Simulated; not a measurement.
The coordinates of a crystal:

```
Sm S
1.0
     5.95738    0.00000    0.00000
     0.00000    5.95738    0.00000
     0.00000    0.00000    5.95738
Sm S
4 4
Direct
  0.50000 0.00000 0.00000
  0.50000 0.50000 0.50000
  0.00000 0.00000 0.50000
  0.00000 0.50000 0.00000
  0.00000 0.00000 0.00000
  0.00000 0.50000 0.50000
  0.50000 0.00000 0.50000
  0.50000 0.50000 0.00000
```

**Say what kind of structure these coordinates give.**

The material is SmS. Its lattice is face-centred cubic, its space group Fm-3m (No. 225). Prototype: rock salt (NaCl type). In the cell are 4 Sm, 4 S, which makes 4 formula units. The neighbours of Sm are six S in an octahedral arrangement at 2.98 Å. About every S there are six Sm in an octahedral arrangement at 2.98 Å. The bonds build a three-dimensional framework.

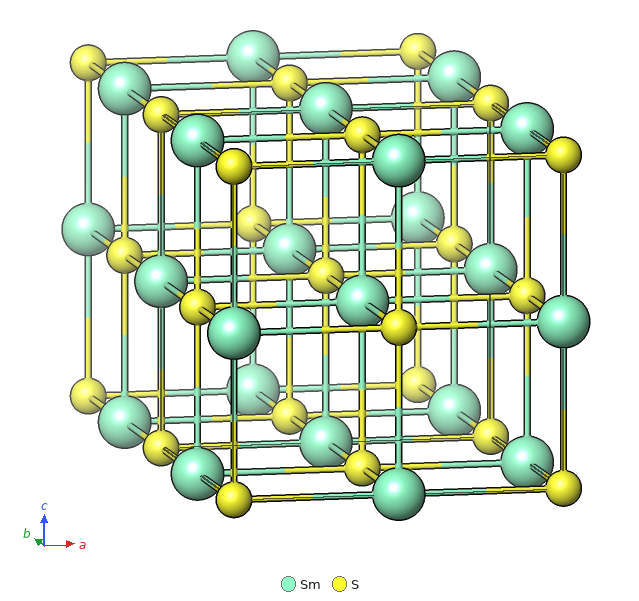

The figure gives a ball-and-stick picture of the atoms, viewed slightly off an axis. The solid box is one conventional unit cell, and 1×2×1 cells are shown. Colours: samarium green, sulfur yellow.

The cell started as a structure as deposited in the Crystallography Open Database. The cell was then strained or its atoms displaced on purpose. A calculation with the program used it as input.

The run behind this (2 atoms in its input) took 33 s on one thread (processor not recorded). The program was a development build.
